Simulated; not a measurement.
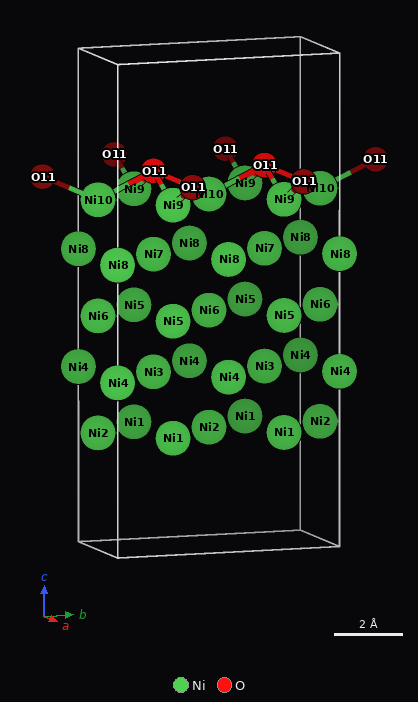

Fig. 1: The input geometry (ball-and-stick view of the 1 × 2 repeat of the cell, with the vacuum cut short, seen slightly off an axis; neighbours outside the cell are drawn fainter; atoms are numbered from 1 in the order of the input). An atom can appear more than once, as a periodic image.

Run report: Ni$_{10}$O, geometry relaxation (part 1 of 3)

The run: geometry relaxation of Ni$_{10}$O (slab, 11 atoms in the cell). Method and program: DFT PBE+D3(BJ), scalar-relativistic, plane waves, PAW, spin-polarised.

The structure derives from an entry of the Crystallography Open Database. The input holds or restrains some coordinates. Figures and captions count atoms from 1; the log counts them from 0 in places.

The input:
```yaml
crystal:
  lattice:
    - [3.4781861089, 0.0, 0.0]
    - [0.0, 3.4781861089, 0.0]
    - [0.0, 0.0, 25.9563722178]
  atoms:
    - { symbol: Ni, position: [0.0, 0.5, 0.3274725732], spin: 0.84 }
    - { symbol: Ni, position: [0.5, 0.0, 0.3274725732], spin: 0.84 }
    - { symbol: Ni, position: [0.5, 0.5, 0.394473194], spin: 0.74 }
    - { symbol: Ni, position: [0.0, 0.0, 0.394473194], spin: 0.74 }
    - { symbol: Ni, position: [0.0, 0.5, 0.4621740688], spin: 0.74 }
    - { symbol: Ni, position: [0.5, 0.0, 0.4621740688], spin: 0.74 }
    - { symbol: Ni, position: [0.5, 0.5, 0.5299925552], spin: 0.74 }
    - { symbol: Ni, position: [0.0, 0.0, 0.5299925552], spin: 0.74 }
    - { symbol: Ni, position: [0.0, 0.5, 0.5958274598], spin: 0.83 }
    - { symbol: Ni, position: [0.5, 0.0, 0.5958274598], spin: 0.83 }
    - { symbol: O, position: [0.5, 0.5, 0.6258778842], spin: 2.0 }
basis:
  ecutwfc: 420
kpoints:
  mp_grid: { grid: [8, 8, 1] }
hamiltonian:
  xc: pbe
  dispersion: d3bj
scf:
  occupations: { method: gaussian, width: 0.1 }
output:
  forces: true
  eigenvalues: true
  populations: true
  write_density: true
  write_potential: true
  elf: true
  volumetric_format: npy
magnetization:
  spin_polarized: true
relax:
  adjacent_minimum: "off"
  f_tol: 0.03
  max_steps: 70
  constraints: [{ sites: [0, 1, 2, 3] }]
efield:
  axis: 3
  dipole_correction: true
```

Hardware: 4 threads of Intel Xeon (Sapphire Rapids), 64 GiB of memory available, shared host.

Run as:
```bash
dft run input.yaml --threads 4 --pin off --max-ram 10240MiB --backend cpu --events-out ev --progress --plain --runs-dir out
```

What the program printed:
```
Engine: dft, x86_64-unknown-linux-gnu
Pseudopotentials: kind: paw
Pseudopotential: Ni, paw, valence charge 18, recommended cutoff 420 eV (normal), Ni.paw
Pseudopotential: O, paw, valence charge 6, recommended cutoff 420 eV (normal), O.paw
Functional definition: PBE
  parameter kappa = 0.804
  parameter beta = 0.06672455060314922
  exchange = pbe_x(kappa = kappa, mu = beta*pi^2/3)
  correlation = pbe_c(beta = beta)
Crystal: 11 atoms, lattice volume = 314.014 Å³
Basis set: ecut = 420 eV, 6099 PW (Γ), exchange–correlation on 48×48×360 points (8 copies of the dense FFT grid, shifted against one another)
Bands: 118, of which v1, the nominal top of the filled ones, is band 93 counted from 1 (92 counted from 0)
Symmetry: 8 space group operations
k-points: 15 of 64
Non-local potential: Ni, projectors of the file, l = 0: 3, l = 1: 2, l = 2: 3, l = 3: 1
Non-local potential: O, projectors of the file, l = 0: 2, l = 1: 2, l = 2: 1
PAW form: soft (Blöchl's): semilocal exchange-correlation on the pseudo side does not see the compensation charge
PAW one-centre angular grid: Ni, 590 points (default); XC on 64 Gauss nodes
PAW one-centre angular grid: O, 110 points (default); XC on 64 Gauss nodes
Initial density: superposition of atomic densities (neutral atoms: chi_scale 0, normalization atom)
Starting moments: Σ|m| = 9.78 μB on 11 of 11 sites
Initial wavefunctions: pseudopotential atomic-orbital guess
Functional: x = pbe(κ = 0.804, μ = 0.2195149727645171), c = pbe(β = 0.06672455060314922)
SCF iter   1: F=—  HF=-58951.977539 eV  |F-HF|=—  |Δ(HF+E_count)|=         —  Δρ=3.94e-2 (↑2.29e-2 ↓3.94e-2)  dr2=1.46e1  dr2_m=1.88e0  M=8.639 μB ∫|m|=9.057 μB  β_m=1.00  ethr=3.10e-3  p=-0.000 e·Å  D=-2.83e-6 V/Å  ΔV_dip=0.00 eV  dr2_dipole=9.27e-1  V_vac-E_F(+/−)=7.05/7.05 eV  ⟨swp⟩=9.6  Hψ=17886  notcnv=0  defer=169
Mixer restart at iter 1: flushing history
efield: sawtooth ramp at fractional position 0.9267 (placed from the atoms, in the widest stretch of the axis that holds none; the zero of the levels goes with the place), width 0.1000; the density the first Hamiltonian is built on has a dipole p = -0.000 e·Å; the dipole correction subtracts the counter field D = -2.83e-6 V/Å, which shifts the + side's vacuum level by +0.00 eV against the − side's; the planar-averaged density in the ramp window peaks in size at 8.4e-6 e/Å³
preconditioner: auto → LDOS  [metal: Δε(μ)=0.008 eV  Ē_g=8.405 eV  σ=0.100 eV  W_gap=0.04  n_scr=80 (ndim 8)  ℏωp=21.6 eV  f_vac=0.597  D(μ)=19.58/eV (n_scr^D=194)]
spin=Collinear: LDOS preconditioning applied to the charge; magnetization (m = ρ↑ − ρ↓) channel mixes plain (no charge-response kernel on spin).
SCF iter   2: F=—  HF=-58954.363341 eV  |F-HF|=—  |Δ(HF+E_count)|=    2.39e0  Δρ=1.64e-2 (↑1.64e-2 ↓1.54e-2)  dr2=3.52e0  dr2_m=8.44e-2  M=8.167 μB ∫|m|=8.938 μB  β_m=0.32  ethr=3.10e-3  p=0.015 e·Å  D=8.57e-3 V/Å  ΔV_dip=-0.22 eV  dr2_dipole=3.68e-1  V_vac-E_F(+/−)=5.96/6.19 eV  ⟨swp⟩=2.5  Hψ=5900  notcnv=0  defer=441
density mixer auto → msr1: a metal under ldos (density of states about μ 3.53 of a free-electron gas's, 80 screened modes)
SCF iter   3: F=—  HF=-58959.319657 eV  |F-HF|=—  |Δ(HF+E_count)|=    4.96e0  Δρ=7.62e-3 (↑7.25e-3 ↓7.62e-3)  dr2=7.93e-1  dr2_m=4.75e-2  M=8.050 μB ∫|m|=8.871 μB  β_m=0.42  ethr=1.89e-3  p=0.016 e·Å  D=8.95e-3 V/Å  ΔV_dip=-0.23 eV  dr2_dipole=1.54e-1  V_vac-E_F(+/−)=5.44/5.67 eV  ⟨swp⟩=2.6  Hψ=5531  notcnv=0  defer=444
SCF iter   4: F=—  HF=-58963.333688 eV  |F-HF|=—  |Δ(HF+E_count)|=    4.01e0  Δρ=7.60e-3 (↑4.90e-3 ↓7.60e-3)  dr2=2.40e-1  dr2_m=3.29e-2  M=7.856 μB ∫|m|=8.768 μB  β_m=0.71  ethr=4.26e-4  p=0.006 e·Å  D=3.50e-3 V/Å  ΔV_dip=-0.09 eV  dr2_dipole=8.43e-4  V_vac-E_F(+/−)=5.17/5.26 eV  ⟨swp⟩=2.3  Hψ=5592  notcnv=0  defer=459
SCF iter   5: F=—  HF=-58964.569168 eV  |F-HF|=—  |Δ(HF+E_count)|=         —  Δρ=5.79e-3 (↑5.05e-3 ↓5.79e-3)  dr2=4.75e-2  dr2_m=6.91e-2  M=7.329 μB ∫|m|=8.206 μB  β_m=0.71  ethr=1.29e-4  p=-0.019 e·Å  D=-1.12e-2 V/Å  ΔV_dip=0.29 eV  dr2_dipole=1.22e-4  V_vac-E_F(+/−)=5.31/5.02 eV  ⟨swp⟩=2.0  Hψ=6581  notcnv=0  defer=471
SCF iter   6: F=—  HF=-58964.580438 eV  |F-HF|=—  |Δ(HF+E_count)|=   1.13e-2  Δρ=4.65e-3 (↑2.70e-3 ↓4.65e-3)  dr2=2.81e-2  dr2_m=3.11e-2  M=7.136 μB ∫|m|=7.992 μB  β_m=0.85  ethr=2.56e-5  p=-0.019 e·Å  D=-1.10e-2 V/Å  ΔV_dip=0.29 eV  dr2_dipole=2.45e-4  V_vac-E_F(+/−)=5.32/5.04 eV  ⟨swp⟩=2.6  Hψ=6366  notcnv=0  defer=474
SCF iter   7: F=—  HF=-58964.597627 eV  |F-HF|=—  |Δ(HF+E_count)|=   1.72e-2  Δρ=4.53e-3 (↑2.63e-3 ↓4.53e-3)  dr2=7.47e-2  dr2_m=8.01e-3  M=7.070 μB ∫|m|=7.912 μB  β_m=0.75  ethr=1.51e-5  p=-0.024 e·Å  D=-1.37e-2 V/Å  ΔV_dip=0.36 eV  dr2_dipole=2.69e-5  V_vac-E_F(+/−)=5.30/4.94 eV  ⟨swp⟩=2.8  Hψ=6788  notcnv=0  defer=471
SCF iter   8: F=—  HF=-58964.580865 eV  |F-HF|=—  |Δ(HF+E_count)|=   1.68e-2  Δρ=1.71e-3 (↑1.55e-3 ↓1.71e-3)  dr2=1.66e-2  dr2_m=1.03e-3  M=6.988 μB ∫|m|=7.812 μB  β_m=0.60  ethr=1.51e-5  p=-0.021 e·Å  D=-1.22e-2 V/Å  ΔV_dip=0.32 eV  dr2_dipole=1.76e-7  V_vac-E_F(+/−)=5.27/4.96 eV  ⟨swp⟩=2.5  Hψ=6479  notcnv=0  defer=473
SCF iter   9: F=—  HF=-58964.575732 eV  |F-HF|=—  |Δ(HF+E_count)|=   5.13e-3  Δρ=7.07e-4 (↑4.05e-4 ↓7.07e-4)  dr2=1.00e-3  dr2_m=5.86e-4  M=6.970 μB ∫|m|=7.798 μB  β_m=0.75  ethr=8.92e-6  p=-0.022 e·Å  D=-1.27e-2 V/Å  ΔV_dip=0.33 eV  dr2_dipole=2.15e-5  V_vac-E_F(+/−)=5.29/4.96 eV  ⟨swp⟩=2.6  Hψ=6139  notcnv=0  defer=468
SCF iter  10: F=—  HF=-58964.575741 eV  |F-HF|=—  |Δ(HF+E_count)|=   8.34e-6  Δρ=3.89e-4 (↑1.82e-4 ↓3.89e-4)  dr2=6.00e-4  dr2_m=7.11e-5  M=6.958 μB ∫|m|=7.786 μB  β_m=0.65  ethr=5.40e-7  p=-0.023 e·Å  D=-1.31e-2 V/Å  ΔV_dip=0.34 eV  dr2_dipole=2.60e-5  V_vac-E_F(+/−)=5.29/4.95 eV  ⟨swp⟩=2.7  Hψ=6564  notcnv=0  defer=468
SCF iter  11: F=—  HF=-58964.575631 eV  |F-HF|=—  |Δ(HF+E_count)|=   1.09e-4  Δρ=1.93e-4 (↑7.90e-5 ↓1.93e-4)  dr2=1.38e-4  dr2_m=1.82e-5  M=6.949 μB ∫|m|=7.776 μB  β_m=0.55  ethr=3.22e-7  p=-0.022 e·Å  D=-1.28e-2 V/Å  ΔV_dip=0.33 eV  dr2_dipole=1.08e-5  V_vac-E_F(+/−)=5.28/4.95 eV  ⟨swp⟩=2.0  Hψ=5009  notcnv=0  defer=468
SCF iter  12: F=—  HF=-58964.575602 eV  |F-HF|=—  |Δ(HF+E_count)|=   2.97e-5  Δρ=4.81e-5 (↑4.34e-5 ↓4.81e-5)  dr2=3.45e-6  dr2_m=5.30e-6  M=6.949 μB ∫|m|=7.775 μB  β_m=0.78  ethr=7.42e-8  p=-0.022 e·Å  D=-1.29e-2 V/Å  ΔV_dip=0.33 eV  dr2_dipole=8.12e-7  V_vac-E_F(+/−)=5.28/4.95 eV  ⟨swp⟩=2.0  Hψ=4995  notcnv=0  defer=468
SCF iter  13: F=—  HF=-58964.575607 eV  |F-HF|=—  |Δ(HF+E_count)|=   5.11e-6  Δρ=8.79e-5 (↑4.06e-5 ↓8.79e-5)  dr2=6.82e-5  dr2_m=2.92e-6  M=6.950 μB ∫|m|=7.776 μB  β_m=0.73  ethr=1.85e-9  p=-0.022 e·Å  D=-1.28e-2 V/Å  ΔV_dip=0.33 eV  dr2_dipole=1.27e-5  V_vac-E_F(+/−)=5.28/4.95 eV  ⟨swp⟩=3.0  Hψ=7661  notcnv=0  defer=468
SCF iter  14: F=-58964.575598 eV  HF=-58964.575605 eV  |F-HF|=7.72e-6  |Δ(HF+E_count)|=   1.47e-6  Δρ=4.14e-5 (↑1.64e-5 ↓4.14e-5)  dr2=7.92e-6  dr2_m=6.43e-7  M=6.949 μB ∫|m|=7.775 μB  ethr=1.85e-9  p=-0.022 e·Å  D=-1.28e-2 V/Å  ΔV_dip=0.33 eV  dr2_dipole=1.66e-7  V_vac-E_F(+/−)=5.28/4.95 eV  ⟨swp⟩=21.5  Hψ=38426  notcnv=0
SCF 1 converged in 14 iterations: F = -58964.575598 eV  dr2 = 7.92e-6
  greatest PAW one-centre occupation: 1.001 electrons in one spin orbital (limit 2), on the Ni atom at site 8 (counted from 0), in its partial waves of l = 1
relax step   1: F+E_penalty+E_count = -58964.57559766 eV  Δ(F+E_penalty+E_count) = +0.000e0 eV  max|allowed force component| = 1.034e0 eV/Å  Δτ_max = 0.0000 Å  (14 SCF iters, dr2 threshold 2.25e-5 eV, accepted)
Initial density: handed on by an earlier stage of this run
Starting moments: Σ|m| = 9.78 μB on 11 of 11 sites; this step starts from the density that it was given
Initial wavefunctions: those handed on with the density
iter 1 solved again at ethr=2.65e-5 eV; its pass at ethr=3.10e-3 eV (dr2=4.92e-2 eV) is discarded
SCF iter   1: F=—  HF=-58964.632551 eV  |F-HF|=—  |Δ(HF+E_count)|=         —  Δρ=3.92e-3 (↑3.21e-3 ↓3.92e-3)  dr2=5.31e-2  dr2_m=2.79e-2  M=6.986 μB ∫|m|=7.821 μB  β_m=1.00  ethr=2.65e-5  p=-0.022 e·Å  D=-1.28e-2 V/Å  ΔV_dip=0.33 eV  dr2_dipole=1.44e-2  V_vac-E_F(+/−)=5.30/4.97 eV  ⟨swp⟩=2.0  Hψ=12226  notcnv=0  defer=437
efield: sawtooth ramp at fractional position 0.9267 (handed on by an earlier solve), width 0.1000; the density the first Hamiltonian is built on has a dipole p = -0.022 e·Å; the dipole correction subtracts the counter field D = -1.28e-2 V/Å, which shifts the + side's vacuum level by +0.33 eV against the − side's; the planar-averaged density in the ramp window peaks in size at 1.8e-5 e/Å³
preconditioner: auto → LDOS  [metal: Δε(μ)=0.008 eV  Ē_g=8.264 eV  σ=0.100 eV  W_gap=0.04  n_scr=12 (ndim 8)  ℏωp=21.6 eV  f_vac=0.606  D(μ)=19.60/eV (n_scr^D=194)]
spin=Collinear: LDOS preconditioning applied to the charge; magnetization (m = ρ↑ − ρ↓) channel mixes plain (no charge-response kernel on spin).
SCF iter   2: F=—  HF=-58964.648691 eV  |F-HF|=—  |Δ(HF+E_count)|=   1.61e-2  Δρ=1.17e-3 (↑1.16e-3 ↓1.17e-3)  dr2=2.59e-2  dr2_m=7.87e-4  M=7.009 μB ∫|m|=7.840 μB  β_m=0.33  ethr=2.65e-5  p=-0.025 e·Å  D=-1.45e-2 V/Å  ΔV_dip=0.38 eV  dr2_dipole=9.73e-3  V_vac-E_F(+/−)=5.35/4.98 eV  ⟨swp⟩=2.1  Hψ=4872  notcnv=0  defer=463
density mixer auto → msr1: a metal under ldos (density of states about μ 3.41 of a free-electron gas's, 80 screened modes)
SCF iter   3: F=—  HF=-58964.648345 eV  |F-HF|=—  |Δ(HF+E_count)|=   3.46e-4  Δρ=9.21e-4 (↑9.21e-4 ↓5.52e-4)  dr2=9.49e-3  dr2_m=6.52e-4  M=7.021 μB ∫|m|=7.851 μB  β_m=0.55  ethr=1.39e-5  p=-0.027 e·Å  D=-1.55e-2 V/Å  ΔV_dip=0.40 eV  dr2_dipole=3.46e-3  V_vac-E_F(+/−)=5.37/4.97 eV  ⟨swp⟩=1.8  Hψ=3996  notcnv=0  defer=463
SCF iter   4: F=—  HF=-58964.649535 eV  |F-HF|=—  |Δ(HF+E_count)|=   1.19e-3  Δρ=6.68e-4 (↑2.72e-4 ↓6.68e-4)  dr2=1.90e-3  dr2_m=3.64e-4  M=7.040 μB ∫|m|=7.871 μB  β_m=0.52  ethr=5.10e-6  p=-0.027 e·Å  D=-1.55e-2 V/Å  ΔV_dip=0.40 eV  dr2_dipole=3.25e-4  V_vac-E_F(+/−)=5.37/4.97 eV  ⟨swp⟩=1.6  Hψ=4157  notcnv=0  defer=463
SCF iter   5: F=—  HF=-58964.649467 eV  |F-HF|=—  |Δ(HF+E_count)|=   6.73e-5  Δρ=3.84e-4 (↑3.84e-4 ↓2.59e-4)  dr2=2.07e-4  dr2_m=2.53e-4  M=7.049 μB ∫|m|=7.881 μB  β_m=0.66  ethr=1.02e-6  p=-0.027 e·Å  D=-1.56e-2 V/Å  ΔV_dip=0.40 eV  dr2_dipole=2.91e-5  V_vac-E_F(+/−)=5.37/4.96 eV  ⟨swp⟩=2.2  Hψ=5663  notcnv=0  defer=463
SCF iter   6: F=—  HF=-58964.649593 eV  |F-HF|=—  |Δ(HF+E_count)|=   1.25e-4  Δρ=2.69e-4 (↑2.40e-4 ↓2.69e-4)  dr2=2.32e-4  dr2_m=9.95e-5  M=7.067 μB ∫|m|=7.900 μB  β_m=0.61  ethr=1.11e-7  p=-0.027 e·Å  D=-1.57e-2 V/Å  ΔV_dip=0.41 eV  dr2_dipole=4.16e-6  V_vac-E_F(+/−)=5.37/4.96 eV  ⟨swp⟩=2.8  Hψ=6959  notcnv=0  defer=460
SCF iter   7: F=—  HF=-58964.649521 eV  |F-HF|=—  |Δ(HF+E_count)|=   7.18e-5  Δρ=1.24e-4 (↑1.24e-4 ↓9.50e-5)  dr2=5.75e-5  dr2_m=2.25e-5  M=7.078 μB ∫|m|=7.911 μB  β_m=0.62  ethr=1.11e-7  p=-0.027 e·Å  D=-1.57e-2 V/Å  ΔV_dip=0.41 eV  dr2_dipole=1.48e-6  V_vac-E_F(+/−)=5.36/4.96 eV  ⟨swp⟩=2.3  Hψ=6281  notcnv=0  defer=463
SCF iter   8: F=—  HF=-58964.649526 eV  |F-HF|=—  |Δ(HF+E_count)|=   5.36e-6  Δρ=6.97e-5 (↑5.15e-5 ↓6.97e-5)  dr2=2.29e-5  dr2_m=2.84e-6  M=7.082 μB ∫|m|=7.916 μB  β_m=0.57  ethr=3.09e-8  p=-0.027 e·Å  D=-1.57e-2 V/Å  ΔV_dip=0.41 eV  dr2_dipole=1.01e-7  V_vac-E_F(+/−)=5.36/4.96 eV  ⟨swp⟩=2.7  Hψ=6516  notcnv=0  defer=460
SCF iter   9: F=-58964.649511 eV  HF=-58964.649527 eV  |F-HF|=1.62e-5  |Δ(HF+E_count)|=   6.44e-7  Δρ=6.74e-5 (↑3.11e-5 ↓6.74e-5)  dr2=1.97e-5  dr2_m=2.22e-6  M=7.081 μB ∫|m|=7.916 μB  ethr=1.23e-8  p=-0.027 e·Å  D=-1.56e-2 V/Å  ΔV_dip=0.41 eV  dr2_dipole=3.93e-8  V_vac-E_F(+/−)=5.36/4.96 eV  ⟨swp⟩=19.1  Hψ=36784  notcnv=0
SCF 2 converged in 9 iterations: F = -58964.649511 eV  dr2 = 1.97e-5
  greatest PAW one-centre occupation: 1.001 electrons in one spin orbital (limit 2), on the Ni atom at site 9 (counted from 0), in its partial waves of l = 1
relax step   2: F+E_penalty+E_count = -58964.64951064 eV  Δ(F+E_penalty+E_count) = -7.391e-2 eV  max|allowed force component| = 6.936e-1 eV/Å  Δτ_max = 0.0544 Å  (9 SCF iters, dr2 threshold 6.68e-5 eV, accepted)
```

Run time: the PBE+D3(BJ) relaxation behind this (11 atoms in its input) took 2.3 min of wall time on 4 threads of Intel Xeon Platinum 8488C (Sapphire Rapids). The machine was shared with other jobs. The program was a development build.
